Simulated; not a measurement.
```
CELL_PARAMETERS angstrom
0.00000 -7.24200 0.00000
-7.24200 0.00000 0.00000
3.62100 3.62100 -5.28244
ATOMIC_POSITIONS crystal
Zr 0.00072 0.50016 0.00036
Zr 0.49925 0.49871 0.99746
Zr 0.00218 0.00161 0.00327
Zr 0.50078 0.00016 0.00036
Zr 0.00152 0.00097 0.50037
Zr 0.49990 0.00096 0.50036
Zr 0.00152 0.49935 0.50037
Zr 0.49990 0.49936 0.50036
O 0.13401 0.85056 0.70116
O 0.56874 0.85065 0.70135
O 0.08715 0.34680 0.69364
O 0.60795 0.34674 0.69353
O 0.86064 0.09893 0.19792
O 0.33838 0.09887 0.19781
O 0.84295 0.59525 0.19056
O 0.34882 0.59532 0.19071
O 0.65030 0.93239 0.29947
O 0.15414 0.89311 0.30715
O 0.65030 0.36703 0.29948
O 0.15414 0.41397 0.30714
O 0.40219 0.16251 0.80286
O 0.90582 0.15213 0.81009
O 0.40219 0.64031 0.80286
O 0.90582 0.65792 0.81009
N 0.75086 0.75015 0.50035
```

Spin-polarised.

Theory: DFT PBE, scalar-relativistic, plane waves, PAW.

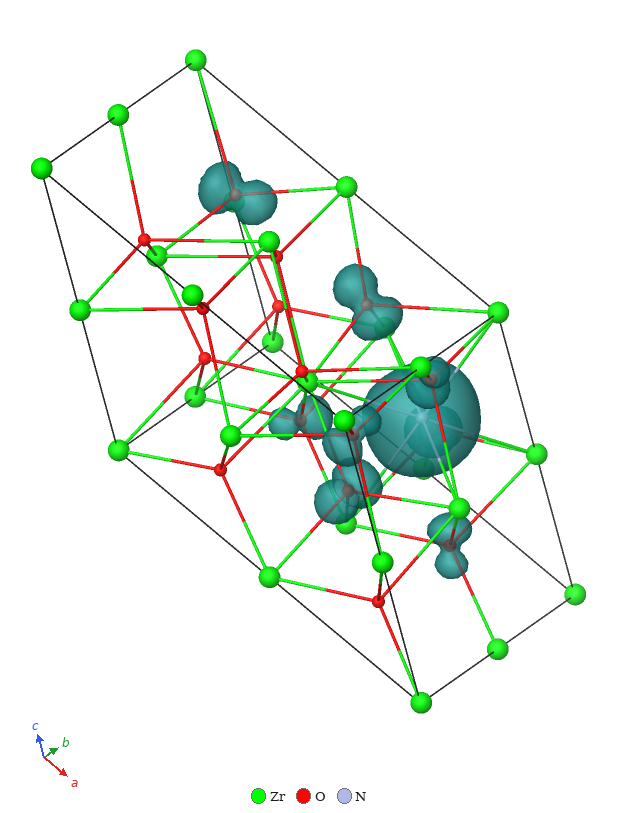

Zr8NO16 (cell with a defect). Isosurface of the spin density at +0.06 e/Å³ (teal), seen slightly off an axis. Sticks mark near contacts.

In a PAW calculation such maps are meaningful between the atoms, not at the nuclei.

Where is the spin, and how is it ordered?

The largest spin moments sit on N: +1.7 μB in one cell of 25 atoms, with smaller moments on other sites: O (up to +0.14 μB): with much of the spin spread outside that site. The cell of the calculation (25 atoms) carries 3.0 μB of net spin moment.

Run time: the PBE relaxation behind this (25 atoms in its input) took 61 s on 4 threads of Arm Neoverse V2, with a peak memory of 1.3 GiB. The command was `dft run input.yaml --threads 4 --pin off --max-ram 10240MiB --backend cpu --events-out ev --progress --plain --runs-dir out`. The host was shared, so the time is rough. The program was a development build.
